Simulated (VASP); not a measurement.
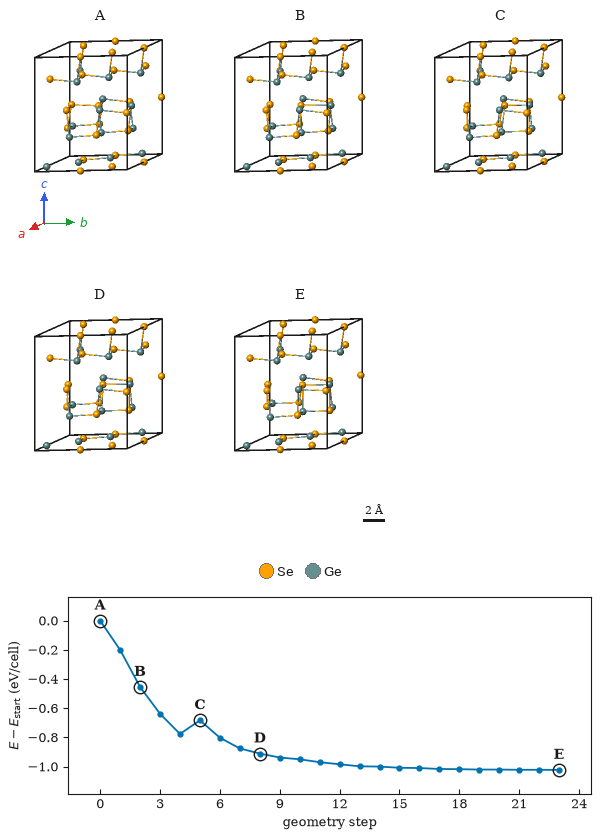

Frames of a relaxation of a defect cell of composition Ge₁₅Se₁₇, marked on the history of the run. The picture is a ball-and-stick view of the cell of the calculation (origin shifted), seen slightly off an axis.

The run lets the atoms move in a fixed cell.

Computed with VASP 6.6.1, Kohn-Sham DFT of a periodic cell, PBE, VASP PAW PBE potentials, recommended.

The input:
```
SYSTEM = Ge15Se17
ALGO = Normal ; EDIFF = 1E-6
EDIFFG = -0.025 ; ENCUT = 450
GGA = PE ; IBRION = 2
ICORELEVEL = 1 ; ISIF = 2
ISMEAR = 0 ; ISYM = 0
LASPH = .True. ; LCHARG = .False.
LREAL = Auto ; LUSENCCL = .False.
LWAVE = .False. ; NELM = 80
NSW = 70 ; PREC = Normal
SIGMA = 0.01
```

Run as
```bash
cat potpaw_PBE.64/Se/POTCAR potpaw_PBE.64/Ge_d/POTCAR > POTCAR
mpirun -np 1 vasp_std > vasp.out
```

> What happens along the run?

The energy falls by 1.023 eV per cell of the calculation in 23 geometry steps. The largest force component goes from 1.1 to 0.019 eV/Å. The atom that moves furthest is a Se atom (0.43 Å along [1 2 0]). Largest moves by element: Se 0.43 Å, Ge 0.25 Å. The cell stays as it was. Among the contacts that change: Se–Se 2.593 → 3.343 Å, Ge–Se 3.353 → 2.695 Å, Ge–Se 2.646 → 2.940 Å, Ge–Se 3.387 → 3.101 Å. New near contacts form, among them: Ge–Se (3.35 → 2.69 Å). Bond angles that change, for instance: Se–Se–Ge 97.8° → 82.4°, Ge–Se–Ge 102.9° → 93.0°, Se–Ge–Se 93.2° → 84.6°. It ran on 1 × NVIDIA H100 80GB with 1 thread of AMD EPYC 7R13 Processor (Zen 3), with other jobs on the host. From step 0 to 2: a Se atom moves most (0.25 Å), energy −0.454 eV per cell of the calculation. From step 2 to 5: a Se atom moves most (0.36 Å), energy −0.229 eV per cell of the calculation. From step 5 to 8: a Se atom moves most (0.17 Å), energy −0.228 eV per cell of the calculation. From step 8 to 23: a Ge atom moves most (0.16 Å), energy −0.112 eV per cell of the calculation.

Run time: the PBE relaxation behind this (32 atoms in its input) took 59 min on one NVIDIA H100 GPU, with one MPI rank of AMD EPYC 7R13 (Zen 3). The machine and GPU were shared with other jobs.
